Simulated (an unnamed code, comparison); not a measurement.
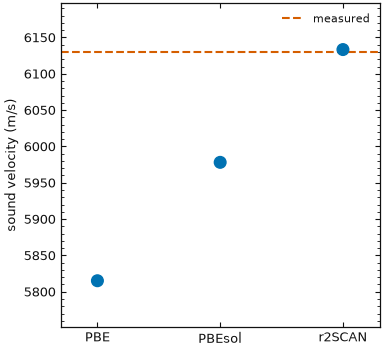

The picture above shows the slow transverse sound velocity along z (c axis) by several levels of theory beside the measured value for Al₂O₃ (corundum), space group R-3c (No. 167).

The given structure:
```xyz
10
Lattice="2.3803 1.3742 4.3319 -2.3803 1.3742 4.3319 0.0000 -2.7485 4.3319" Properties=species:S:1:pos:R:3 pbc="T T T"
Al    0.0000    0.0000    4.5765
Al    0.0000    0.0000    1.9213
Al    0.0000    0.0000    8.4191
Al    0.0000    0.0000   11.0743
O    -0.9203    1.3742    7.5808
O    -0.7300   -1.4841    7.5808
O     1.6503    0.1099    7.5808
O     0.9203   -1.3742    5.4148
O     0.7300    1.4841    5.4148
O    -1.6503   -0.1099    5.4148
```

How it was computed, with the unnamed code: density functional and related methods for the ideal system with static nuclei, beside a published experiment.

measurement temperature 300 K.

The measurement: inelastic X-ray scattering, slope of acoustic branch; dry Kyropoulos-grown c-plane single crystal disk, annealed, with some residual stress.

Settings: PBE: 420 eV, k mesh 6×6×6, own relaxed cell; PBEsol: 420 eV, k mesh 6×6×6, own relaxed cell; r2SCAN: 500 eV, k mesh 6×6×6, own relaxed cell.

Where a cell is printed it is the start; the values come from the cell relaxed at the level named.

Question: What is the measured value?

Answer: The measured value is 6130 m/s.

Question: Which level comes nearest, and how far is each from the measurement?

Answer: Nearest: r2SCAN. From nearest to farthest: r2SCAN 6133 (+0.1 %); PBEsol 5978 (−2.5 %); PBE 5815 (−5.1 %) (values in m/s).

Keep in mind: about the measurement: from IXS phonon energies at finite q with few q points, resolution-limited (3 meV); as-cut annealed crystal with possible residual stress; about the measurement and the calculation: same mode and direction; the two transverse branches are degenerate along c, so either entry serves; measured at 300 K and finite q, computed in the static elastic limit; runs made as convergence tests (coarser mesh, lower cutoff, thinner slab) are left out here.

Notes kept with the whole set of runs made for this paper; some concern runs or levels that aren't shown here:
- Warning in the output of PBE, cutoff lowered to 240 eV elastic on 6×6×6: Warning: basis.ecutwfc = 240 eV is below the records' recommended 420 eV, and the density's cutoff is lower with it unless basis.ecutrho_ratio is high enough to keep the records' density cutoff: compare with a run at a higher cutoff
- The PBE, cutoff lowered to 240 eV energy-volume fit is poor and is not used.
- The levels marked 'coarse k mesh' or 'cutoff lowered' are unconverged on purpose, to show what the saving costs.
- The runs used are flagged as follows: the cutoff lies below the one recommended for the datasets (PBE, cutoff lowered to 240 eV elastic on 6×6×6).

The computed values:

| source | sound velocity (m/s) |
| --- | --- |
| PBE | 5815 |
| PBEsol | 5978 |
| r2SCAN | 6133 |
| measured | 6130 |

Time and hardware: 12 of the runs behind this (unnamed code; inputs of 10 atoms) took 4.2 s to 3.9 min of wall time each (median 23 s), on 1 to 4 threads of various Arm Neoverse and Intel Xeon processors. Of these: PBEsol cell relaxation, 6.8 s on 2 threads; r2SCAN cell relaxation, 9.4 s on 4 threads; PBE+D3(BJ) cell relaxation, 12 s on 4 threads; PBE elastic-constant run (3 runs), 30 s to 2.7 min each on 1 to 2 threads; PBEsol elastic-constant run, 2.5 min on 2 threads; r2SCAN elastic-constant run, 3.9 min on 4 threads. Launch command of the longest: `dft run input.yaml --threads 4 --pin off --max-ram 10240MiB --backend cpu --events-out ev --progress --plain --runs-dir out`. Each time covers all that its run computed. The hosts were shared with other jobs. The unnamed code was a development build.
